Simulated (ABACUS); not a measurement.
## Single-point calculation at one volume of an equation of state, with input and output: CaS (part 2 of 2)

CaS (Fm-3m, 2 atoms in the cell); Kohn-Sham DFT of a periodic cell, PBEsol, PseudoDojo NC SR 0.4.1 PBEsol standard, no spin polarisation (ABACUS 3.10.1); cutoff 925.19 eV, 8×8×8 k-mesh, fermi-dirac of 0.05 eV. The structure derives from an entry of the Crystallography Open Database. It belongs to a series of runs on one base structure; here: volume scaled by 0.96.

Geometry of the input (Å; fractional positions):
```
0.0000  2.8046  2.8046
2.8046  0.0000  2.8046
2.8046  2.8046  0.0000
Ca 0.0000  0.0000  0.0000
S  0.5000  0.5000  0.5000
```

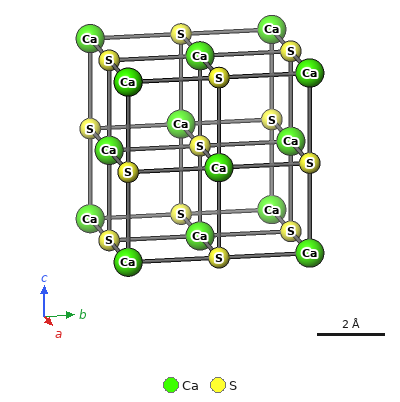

**Figure 1.** The input geometry (ball-and-stick view of the cell 4 times as large as that of the calculation, set on its symmetry axes, seen slightly off an axis). An atom can appear more than once, as a periodic image.

Log, continued
```
----------------------------------------------------------
     Energy           Rydberg                 eV
----------------------------------------------------------
 E_KohnSham     -99.6253962071       -1355.4730539241
 E_Harris       -99.7052731481       -1356.5598354608
 E_Fermi        0.4816604543         6.5533266791
----------------------------------------------------------

 PW ALGORITHM --------------- ION=   1  ELEC=   2--------------------------------

 Density error is 0.00885128461803
                          Error Threshold = 0.000442619534915
----------------------------------------------------------
     Energy           Rydberg                 eV
----------------------------------------------------------
 E_KohnSham     -99.6423090345       -1355.7031647466
 E_Harris       -99.4974862213       -1353.7327492865
 E_Fermi        0.5550068423         7.5512554844
----------------------------------------------------------

 PW ALGORITHM --------------- ION=   1  ELEC=   3--------------------------------

 Density error is 0.000514067900375
                          Error Threshold = 5.53205288627e-05
----------------------------------------------------------
     Energy           Rydberg                 eV
----------------------------------------------------------
 E_KohnSham     -99.6444183842       -1355.7318639212
 E_Harris       -99.6115082053       -1355.2840979653
 E_Fermi        0.5432072897         7.3907143354
----------------------------------------------------------

 PW ALGORITHM --------------- ION=   1  ELEC=   4--------------------------------

 Density error is 1.12586184432e-05
                          Error Threshold = 3.21292437734e-06
----------------------------------------------------------
     Energy           Rydberg                 eV
----------------------------------------------------------
 E_KohnSham     -99.6444837370       -1355.7327530917
 E_Harris       -99.6545759144       -1355.8700642100
 E_Fermi        0.5451179384         7.4167100449
----------------------------------------------------------

 PW ALGORITHM --------------- ION=   1  ELEC=   5--------------------------------

 Density error is 1.09129638736e-06
                          Error Threshold = 7.03663652697e-08
----------------------------------------------------------
     Energy           Rydberg                 eV
----------------------------------------------------------
 E_KohnSham     -99.6444863441       -1355.7327885629
 E_Harris       -99.6477946153       -1355.7777999016
 E_Fermi        0.5445712161         7.4092715052
----------------------------------------------------------

 PW ALGORITHM --------------- ION=   1  ELEC=   6--------------------------------

 Density error is 1.14910141392e-07
                          Error Threshold = 6.82060242102e-09
----------------------------------------------------------
     Energy           Rydberg                 eV
----------------------------------------------------------
 E_KohnSham     -99.6444866509       -1355.7327927373
 E_Harris       -99.6426288754       -1355.7075164054
 E_Fermi        0.5421033663         7.3756946868
----------------------------------------------------------

 PW ALGORITHM --------------- ION=   1  ELEC=   7--------------------------------

 Density error is 5.60801209556e-08
                          Error Threshold = 7.18188383702e-10
----------------------------------------------------------
     Energy           Rydberg                 eV
----------------------------------------------------------
 E_KohnSham     -99.6444866519       -1355.7327927513
 E_Harris       -99.6439654467       -1355.7257013903
 E_Fermi        0.5421569836         7.3764241879
----------------------------------------------------------

 PW ALGORITHM --------------- ION=   1  ELEC=   8--------------------------------

 Density error is 2.82090758905e-09
                          Error Threshold = 3.50500755972e-10
----------------------------------------------------------
     Energy           Rydberg                 eV
----------------------------------------------------------
 E_KohnSham     -99.6444866573       -1355.7327928245
 E_KS(sigma->0) -99.6444866573       -1355.7327928245
 E_Harris       -99.6444806650       -1355.7327112949
 E_band         -9.2437865083        -125.7681676087
 E_one_elec     -25.8520619490       -351.7353475551
 E_Hartree      18.3536513535        249.7142375130
 E_xc           -20.9832372540       -285.4915891398
 E_Ewald        -71.1628388079       -968.2200936425
 E_entropy(-TS) -0.0000000000        -0.0000000001
 E_descf        0.0000000000         0.0000000000
 E_exx          0.0000000000         0.0000000000
 E_Fermi        0.5422061830         7.3770935790
----------------------------------------------------------

 charge density convergence is achieved
 final etot is -1355.7327928 eV
 EFERMI = 7.377093579 eV

 STATE ENERGY(eV) AND OCCUPATIONS    NSPIN == 1
 1/8 kpoint (Cartesian) = 0.0000 0.0000 0.0000 (2741 pws)
       1       -32.4292     0.00390625
       2       -13.4905     0.00390625
       3       -13.4905     0.00390625
       4       -13.4905     0.00390625
       5       -5.03534     0.00390625
       6        6.44315     0.00390625
       7        6.44315     0.00390625
       8        6.44315     0.00390625
       9        10.5128    2.26803e-30
      10        10.5128    2.26803e-30
      11        10.5128    2.26803e-30
      12        10.7049    4.85865e-32

 2/8 kpoint (Cartesian) = 0.022285 0.022285 0.022285 (2794 pws)
       1       -32.4270      0.0312500
       2       -13.5229      0.0312500
       3       -13.4929      0.0312500
       4       -13.4929      0.0312500
       5       -4.91262      0.0312500
       6        5.73375      0.0312500
       7        6.19147      0.0312500
       8        6.19147      0.0312500
       9        10.5267    1.37244e-29
      10        10.7590    1.31785e-31
      11        10.7590    1.31785e-31
      12        11.4917    5.70179e-38

 3/8 kpoint (Cartesian) = 0.044570 0.044570 0.044570 (2809 pws)
       1       -32.4217      0.0312500
       2       -13.5991      0.0312500
       3       -13.4985      0.0312500
       4       -13.4985      0.0312500
       5       -4.60056      0.0312500
       6        4.49054      0.0312500
       7        5.70461      0.0312500
       8        5.70461      0.0312500
       9        10.6494    1.18074e-30
      10        11.3825    5.06166e-37
      11        11.3825    5.06166e-37
      12        12.7196    1.23077e-48

 4/8 kpoint (Cartesian) = 0.066855 0.066855 0.066855 (2821 pws)
       1       -32.4164      0.0312500
       2       -13.6729      0.0312500
       3       -13.5042      0.0312500
       4       -13.5042      0.0312500
       5       -4.25909      0.0312500
       6        3.50351      0.0312500
       7        5.31758      0.0312500
       8        5.31758      0.0312500
       9        11.0891    1.78812e-34
      10        12.2240    2.48638e-44
      11        12.2240    2.48638e-44
      12        13.1568    1.96209e-52

 5/8 kpoint (Cartesian) = 0.089140 0.089140 0.089140 (2824 pws)
       1       -32.4142      0.0156250
       2       -13.7028      0.0156250
       3       -13.5065      0.0156250
       4       -13.5065      0.0156250
       5       -4.10607      0.0156250
       6        3.12826      0.0156250
       7        5.17624      0.0156250
       8        5.17624      0.0156250
       9        11.5802    4.85643e-39
      10        12.6073    5.81819e-48
      11        12.7439    3.78760e-49
      12        12.7439    3.78760e-49

 6/8 kpoint (Cartesian) = 0.0000 0.0000 0.044570 (2794 pws)
       1       -32.4263      0.0234375
       2       -13.5210      0.0234375
       3       -13.4994      0.0234375
       4       -13.4994      0.0234375
       5       -4.88054      0.0234375
       6        5.47510      0.0234375
       7        6.22329      0.0234375
       8        6.22329      0.0234375
       9        10.1177    3.67747e-26
      10        11.1116    8.55533e-35
      11        11.1249    6.55777e-35
      12        11.1249    6.55777e-35

[... levels at 2 further k points ...]

------------------------------------------------------------------------------------------
 TOTAL-FORCE (eV/Angstrom)
------------------------------------------------------------------------------------------
                       Ca1         0.0000000000         0.0000000000         0.0000000000
                        S1         0.0000000000         0.0000000000         0.0000000000
------------------------------------------------------------------------------------------

----------------------------------------------------------------
 TOTAL-STRESS (KBAR)
----------------------------------------------------------------
         7.3496238954         0.0000000000         0.0000000000
         0.0000000000         7.3496238954        -0.0000000000
         0.0000000000        -0.0000000000         7.3496238954
----------------------------------------------------------------
 TOTAL-PRESSURE: 7.349624 KBAR

 --------------------------------------------
 !FINAL_ETOT_IS -1355.7327928245415478 eV
 --------------------------------------------
```

Standard output
```
ABACUS
v3.10.1

               Atomic-orbital Based Ab-initio Computation at UStc

%%%%%%%%%%%%%%%%%%%%%%%%%%%%%%%%%%%%%%%%%%%%%%%%%%%%%%%%%%%%%%%%%%%%%%%%%%%%%%%%%%%%%%%%%%%%%%%%%%%%%%%%%
 Warning: the number of valence electrons in pseudopotential > 2 for Ca: [Ar] 4s2
 Pseudopotentials with additional electrons can yield (more) accurate outcomes, but may be less efficient.
 If you're confident that your chosen pseudopotential is appropriate, you can safely ignore this warning.
%%%%%%%%%%%%%%%%%%%%%%%%%%%%%%%%%%%%%%%%%%%%%%%%%%%%%%%%%%%%%%%%%%%%%%%%%%%%%%%%%%%%%%%%%%%%%%%%%%%%%%%%%

 UNIFORM GRID DIM        : 40 * 40 * 40
 UNIFORM GRID DIM(BIG)   : 40 * 40 * 40
 ---------------------------------------------------------
 Self-consistent calculations for electrons
 ---------------------------------------------------------
 SPIN    KPOINTS         PROCESSORS  THREADS
 1       29              4           4
 ---------------------------------------------------------
 Use plane wave basis
 ---------------------------------------------------------
 ELEMENT NATOM       XC
 Ca      1
 S       1
 ---------------------------------------------------------
 Initial plane wave basis and FFT box
 ---------------------------------------------------------
 -------------------------------------------
 SELF-CONSISTENT :
 -------------------------------------------
 START CHARGE      : atomic
 ITER       ETOT/eV          EDIFF/eV         DRHO
 DA1     -1.35547305e+03   0.00000000e+00   7.0819e-02
 DA2     -1.35570316e+03  -2.30110823e-01   8.8513e-03
 DA3     -1.35573186e+03  -2.86991746e-02   5.1407e-04
 DA4     -1.35573275e+03  -8.89170535e-04   1.1259e-05
 DA5     -1.35573279e+03  -3.54711948e-05   1.0913e-06
 DA6     -1.35573279e+03  -4.17436896e-06   1.1491e-07
 DA7     -1.35573279e+03  -1.39746566e-08   5.6080e-08
 DA8     -1.35573279e+03  -7.32597836e-08   2.8209e-09
----------------------------------------------------------------
 TOTAL-STRESS (KBAR)
----------------------------------------------------------------
         7.3496238954         0.0000000000         0.0000000000
         0.0000000000         7.3496238954        -0.0000000000
         0.0000000000        -0.0000000000         7.3496238954
----------------------------------------------------------------
 TOTAL-PRESSURE: 7.349624 KBAR
```

Results in brief

| quantity | value |
| --- | --- |
| outcome | converged |
| space group (tolerance 0.01 Å) | Fm-3m (225) |
| electrons treated | 16 |
| free energy | −1355.7328 eV |
| Fermi energy | 7.377 eV |
| gap on the k-point mesh | 2.13 eV |
| pressure | 0.73 GPa |
| largest force (length of the vector) | under 0.001 eV/Å |
| hardware | 4 threads of Intel Xeon (Sapphire Rapids), 32 GiB of memory available, shared host |
